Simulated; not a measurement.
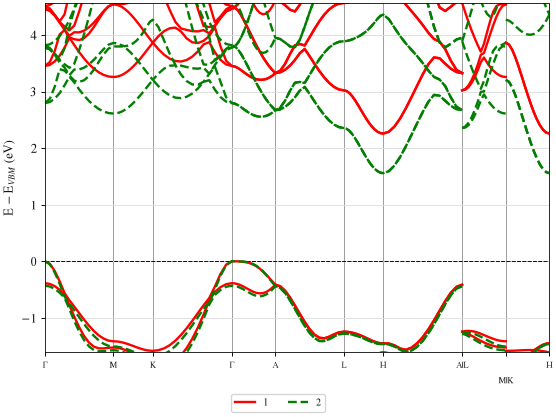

Band structures of BaH$_{2}$, space group P6_3/mmc, 6 atoms in the cell (a = 4.462 Å, c = 6.055 Å (hexagonal axes)), by two methods on the same cell. Each is counted from its own valence-band top.

Question: Which curve is which? The methods: r2SCAN, PBEsol.

Answer: 1 is r2SCAN; 2 is PBEsol. r2SCAN gives a gap of 2.26 eV along the path and PBEsol gives a gap of 1.56 eV along the path.

Settings. r2SCAN: built-in PAW, no spin polarisation, no spin-orbit coupling, 7×7×5 k mesh, 500 eV cutoff, Fermi-Dirac smearing of 0.05 eV. PBEsol: built-in PAW, no spin polarisation, no spin-orbit coupling, 7×7×5 k mesh, 420 eV cutoff, Fermi-Dirac smearing of 0.05 eV.

Spin-orbit coupling is left out, which matters for Ba. The PAW data sets were made with another functional. LDA, GGA and most meta-GGA functionals understate gaps. The usual form of BaH2 is orthorhombic (cotunnite).

Wall time of the runs with 6 atoms in the input: PBEsol band structure, 6.7 s; r2SCAN band structure, 20 s. They ran on 2 threads of Arm Neoverse V2. The times give a sense of scale, and aren't a controlled comparison. The hosts were shared, so the times are rough. The program was a development build.
